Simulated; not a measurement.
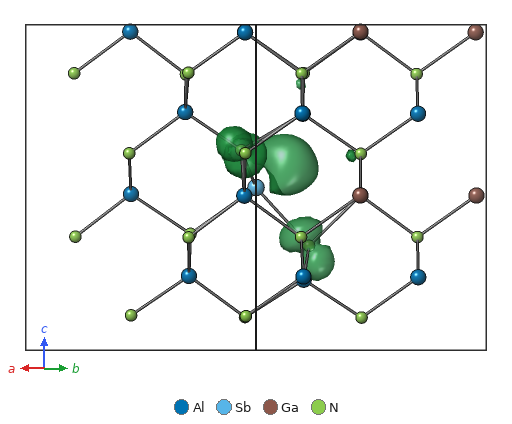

Figure. Sb on a gallium site in Al3GaN4 (64-site supercell, charge +1 at the neutral defect's positions). Spin density (up less down): green surfaces at +0.04, none at −0.04 e/Å³, in the supercell (defect at the centre) seen along [110].

Host space group P-43m; k mesh 2×2×2, Gaussian smearing of 0.05 eV; spin-polarised; the charge is compensated by a uniform background, with no correction for the cell's size. The Sb atom has relaxed 0.4 Å away from where it was put; distances are from its end position. The host cell comes from a database of computed structures, not from a measurement. Periodic copies of the defect are only 8.8 Å apart, so its states may overlap. The defect started at one place with small seeded moments; other sites and spin states weren't tried.

The calculation used DFT PBE, scalar-relativistic, plane waves, PAW.

In a PAW calculation such maps are meaningful between the atoms, not at the nuclei.

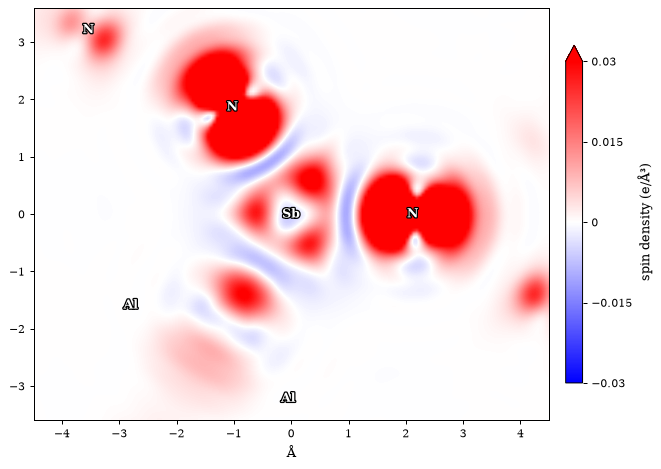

Second picture: a map on a plane through the defect site (centre) and two of its neighbours; periodic copies of the defect may show near the edges.

**What does the spin density show?**

The supercell carries 1.0 μB. The unpaired spin is localised: about 80 % of it stands above the even share that like atoms far from the site hold, and about 75 % lies on the five atoms within 2.2 Å of the site, out of 64. The largest shares are on the Sb atom at the site (25 %) and three N atoms 2.1 Å from the site (55 % together). Shares are sums over atomic cells sized by the Bader volumes, so neighbours' cells catch the tails of the central atom's orbitals, and their own moments can be near zero or opposite.

Time and hardware: 3 timed runs behind this (inputs of 64 atoms) needed 12 s to 8.1 min of wall time each, on 8 threads of Arm Neoverse N1. Launch command: `dft run input.yaml --threads 8 --pin off --max-ram 16384MiB --backend cpu --events-out ev --progress --plain --runs-dir out`. The machines were shared, so the times are rough. The program was a development build.
